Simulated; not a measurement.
Given this structure:

```cif
data_structure
_symmetry_space_group_name_H-M 'P 1'
_symmetry_Int_Tables_number 1
_cell_length_a 6.3144
_cell_length_b 6.3144
_cell_length_c 22.9328
_cell_angle_alpha 90.000
_cell_angle_beta 90.000
_cell_angle_gamma 120.000
_cell_volume 791.87
loop_
_atom_site_label
_atom_site_type_symbol
_atom_site_fract_x
_atom_site_fract_y
_atom_site_fract_z
_atom_site_occupancy
S1 S 0.66667 0.33333 0.33705 1
S2 S 0.66667 0.83333 0.33705 1
S3 S 0.16667 0.33333 0.33705 1
S4 S 0.16667 0.83333 0.33705 1
W1 W 0.33328 0.16652 0.40583 1
W2 W 0.33332 0.66683 0.40585 1
W3 W 0.83331 0.16670 0.40586 1
W4 W 0.83351 0.66683 0.40574 1
S5 S 0.66660 0.33390 0.47444 1
S6 S 0.66673 0.83306 0.47457 1
S7 S 0.16701 0.33349 0.47456 1
S8 S 0.16645 0.83326 0.47467 1
C1 C 0.79355 0.19016 0.61638 1
F1 F 0.53954 0.05947 0.60861 1
H1 H 0.87461 0.10124 0.59090 1
H2 H 0.86402 0.37831 0.60097 1
H3 H 0.83349 0.18933 0.66295 1
```

Q: Give a crystallographic description of this input.

A: Its composition is H$_{3}$W$_{4}$CS$_{8}$F. In the cell are 3 H, 4 W, 1 C, 8 S, 1 F, which makes 1 formula unit. S is linked to three W in a trigonal pyramidal arrangement at 2.41 Å. W is surrounded by six S in a trigonal prismatic arrangement at 2.41 Å. Each C atom is coordinated by three H and one F in a distorted tetrahedral arrangement (1.10 Å to H, 1.40 Å to F). F is coordinated by one C at 1.40 Å. About every H there is one C at 1.10 Å. Some metal-metal contacts may not be counted.

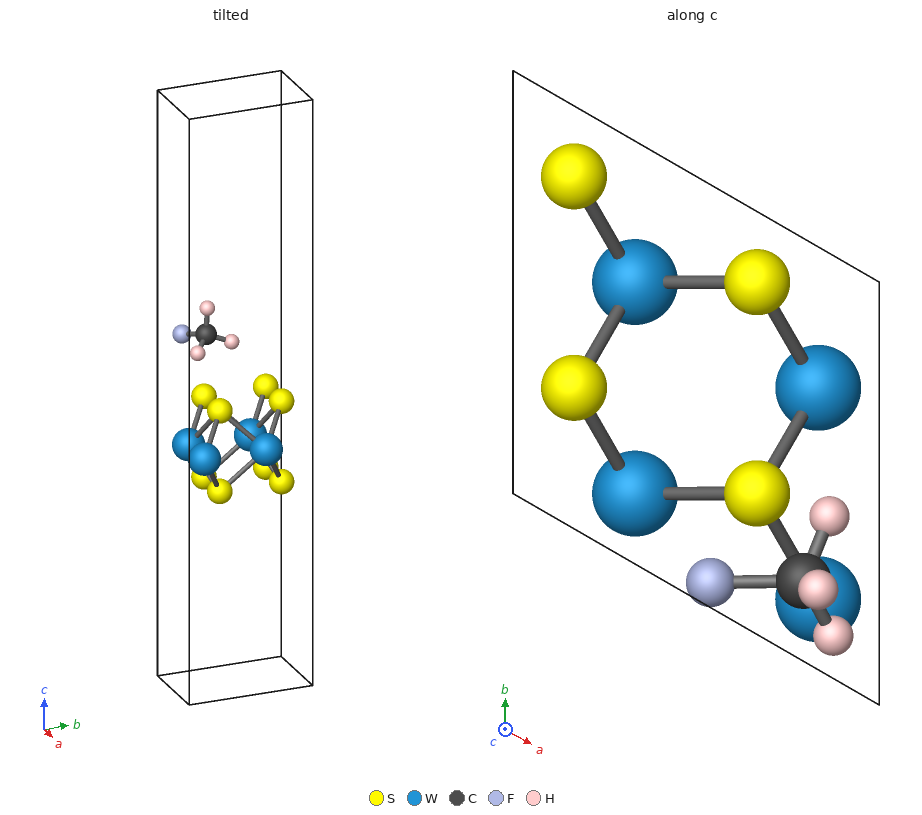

Ball-and-stick representation of a periodic structure, projected slightly off an axis and along the c axis. The frame is the simulation cell; atoms at its boundary are shown with their periodic copies.

The initial geometry was a structure based on an entry of the Crystallography Open Database, from which, or from its relaxed cell, a slab was cut and an adsorbate added. Earlier steps of the study may have refined or changed the cell and positions. A calculation with the program used it as input.

Time and hardware: the PBE+D3(BJ) single point behind this (17 atoms in its input) took 22 s on 2 threads of Arm Neoverse V1, with a peak memory of 1.2 GiB. Launch command: `dft run input.yaml --threads 2 --pin off --max-ram 6144MiB --backend cpu --events-out ev --progress --plain --runs-dir out`. The host was shared, so the time is rough. The program was a development build.
